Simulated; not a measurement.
This input was run:

```
crystal:
  lattice:
    - [3.936824, 0.0, 0.0]
    - [0.0, 3.936824, 0.0]
    - [0.0, 0.0, 6.710704]
  atoms:
    - { symbol: Th, position: [0.25, 0.25, 0.20075] }
    - { symbol: Th, position: [0.75, 0.75, 0.79925] }
    - { symbol: S, position: [0.25, 0.25, 0.6383] }
    - { symbol: S, position: [0.75, 0.75, 0.3617] }
    - { symbol: O, position: [0.75, 0.25, 0.0] }
    - { symbol: O, position: [0.25, 0.75, 0.0] }
  symmetry: { tolerance: 0.0003 }
kpoints:
  mp_grid: { grid: [7, 7, 4], shift: [0, 0, 0] }
  band_path:
    path:
      - [0.0, 0.0, 0.0]
      - [0.0, 0.5, 0.0]
      - [0.5, 0.5, 0.0]
      - [0.0, 0.0, 0.0]
      - [0.0, 0.0, 0.5]
      - [0.0, 0.5, 0.5]
      - [0.5, 0.5, 0.5]
      - [0.0, 0.0, 0.5]
    npoints: 7
magnetization:
  spin_polarized: false
scf:
  occupations: { method: fermi_dirac }
  lower_state_search: "off"
  max_iter: 200
hamiltonian:
  pseudopotentials: { kind: paw }
  xc: pbe
basis:
  ecutwfc: 420
  fft_grid_basis: typed
output:
  forces: true
  stress: true
  eigenvalues: true
  bader: true
  populations: true
  elf: true
  write_potential: true
  volumetric_format: npy
  dos:
    e_range: [-12, 8]
    de: 0.05
    projected: { site_lists: { O: [O], S: [S], Th: [Th] } }
checkpoint:
  read: saved_state
```

Predict the main features of the band structure. The path is Γ–X–M–Γ–Z–R–A–Z.

A semiconductor. The gap along this path is 1.03 eV and direct: both edges lie at Γ. The top valence band spans 1.4 eV and the lowest conduction band 2.1 eV. The direct gaps are 4.12 eV at A, 4.36 eV at X and 2.24 eV at Z.

Spin-orbit coupling is left out, which matters for Th.

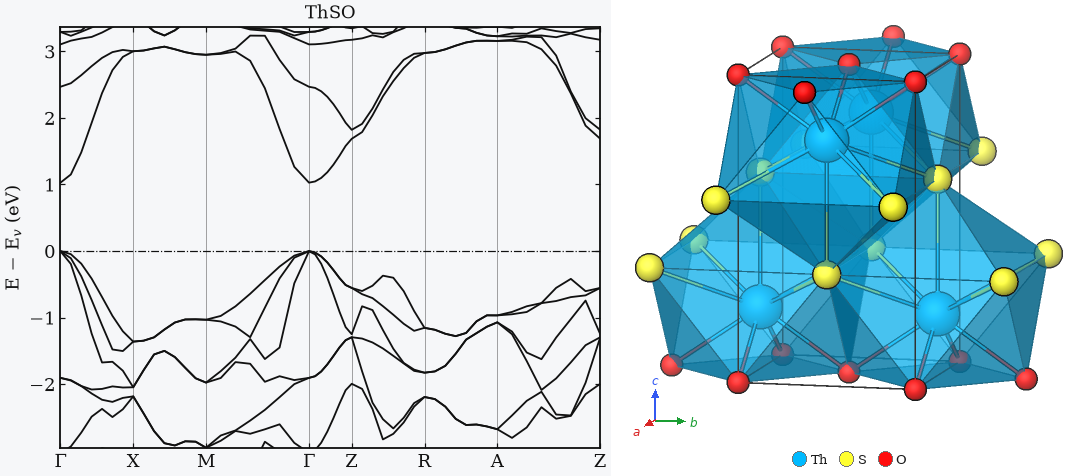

Band structure, beside the structure. Energies are counted from the top of the valence band. The path runs straight from each named point to the next.

Simulated data, not a measurement (program: the program).

Run time: the run behind this (6 atoms in its input) needed 55 s on one thread (processor not recorded). The program was a development build.
